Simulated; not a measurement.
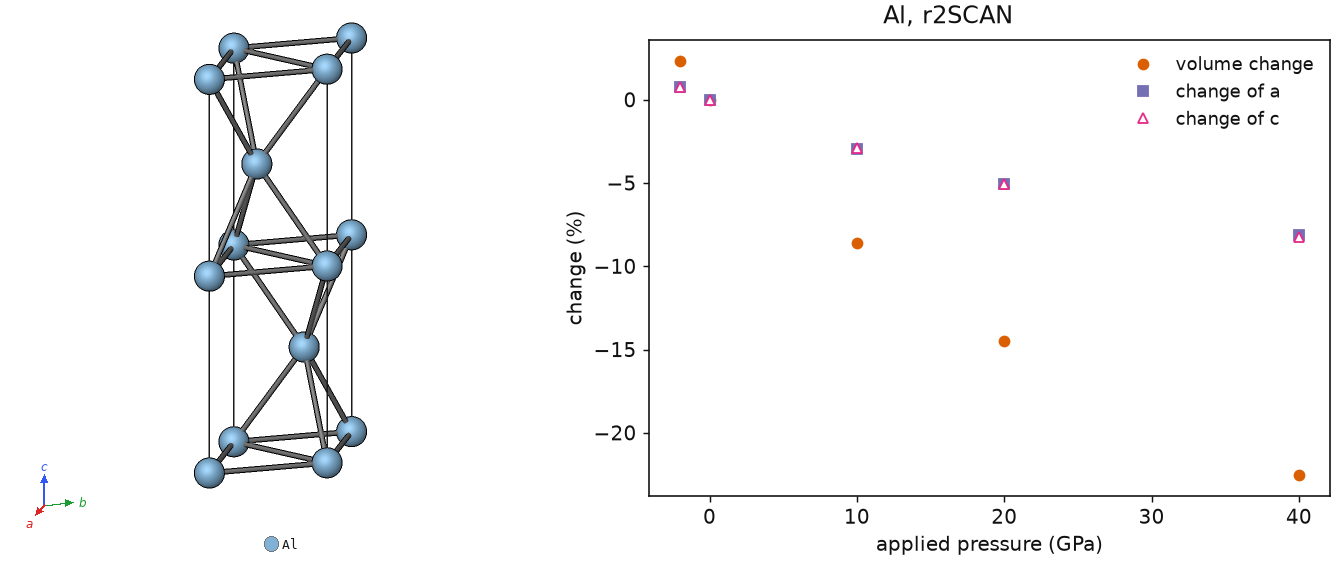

The picture above shows the volume change, change of a and change of c against applied pressure for Al, space group P6_3/mmc (No. 194). The conventional cell is drawn beside the plot.

Structure:
```yaml
crystal:
  lattice:
    - [2.82220, 0.00000, 0.00000]
    - [-1.41110, 2.44410, 0.00000]
    - [0.00000, 0.00000, 9.26210]
  atoms:
    - { symbol: Al, position: [0.00000, 0.00000, 0.00000] }
    - { symbol: Al, position: [0.33333, 0.66667, 0.25000] }
    - { symbol: Al, position: [0.00000, 0.00000, 0.50000] }
    - { symbol: Al, position: [0.66667, 0.33333, 0.75000] }
```

Calculation: volume, enthalpy and cell of a crystal along a series of hydrostatic pressures at zero temperature, keeping its symmetry; changes are against the given cell; the k mesh follows the cell and the gap; plane waves with PAW datasets, Γ-centred k mesh. Level: r2SCAN, no spin polarisation.

wave cutoff 500 eV; occupations Gaussian; k mesh at zero pressure 18×18×6; smearing width at zero pressure 0.1 eV.

The change of b equals the change of a.

The points at applied pressure 2 GPa and 5 GPa are left out of the plot. What values does the calculation give there?

| applied pressure (GPa) | volume change (%) | change of a (%) | change of c (%) |
| --- | --- | --- | --- |
| 2 | −2.13 | −0.72 | −0.70 |
| 5 | −4.79 | −1.65 | −1.58 |

Timing: 7 timed runs behind this (inputs of 4 atoms) took 35 to 64 s of wall time each (median 48 s), on one thread of Intel Xeon Platinum 8259CL (Skylake/Cascade Lake). Among them: r2SCAN cell relaxation, 64 s. Launch command: `dft run input.yaml --threads 1 --pin off --max-ram 2560MiB --backend cpu --events-out ev --progress --plain --runs-dir out`. The hosts were shared, and the program was a development build.
